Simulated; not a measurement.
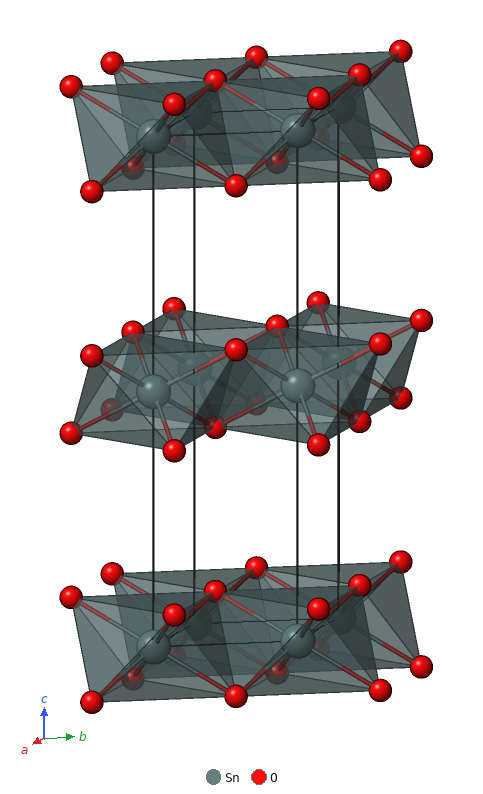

This polyhedral model is shown slightly off an axis. The edges of the conventional unit cell are marked. Some neighbours outside the box are added.

SnO₂, space group P6_3/mmc (No. 194), a = 3.19 Å, b = 3.19 Å, c = 11.11 Å, α = 90.00°, β = 90.00°, γ = 120.00°.

The calculation used an electronic-structure code, DFT r2SCAN, scalar-relativistic, plane waves, PAW, with a kinetic-energy cutoff of 500 eV, k-grid 12×12×2, Gaussian smearing of 0.02 eV, no spin polarisation.

Q: What does the calculation say: metal or gapped?

A: An insulator at this level, with a gap of 3.02 eV on the k-mesh (the true edges may lie between mesh points, so the gap can be somewhat smaller).

Starting structure: a structure listed in the Materials Project. The final geometry of a relaxation with DFT r2SCAN, scalar-relativistic, plane waves, PAW is shown.

Run time: a run of the r2SCAN cell relaxation behind this (6 atoms in its input) needed 2 min of wall time on one thread of Arm Neoverse V1, with a peak memory of 0.64 GiB. The host was shared, so the time is rough. The program was a development build.
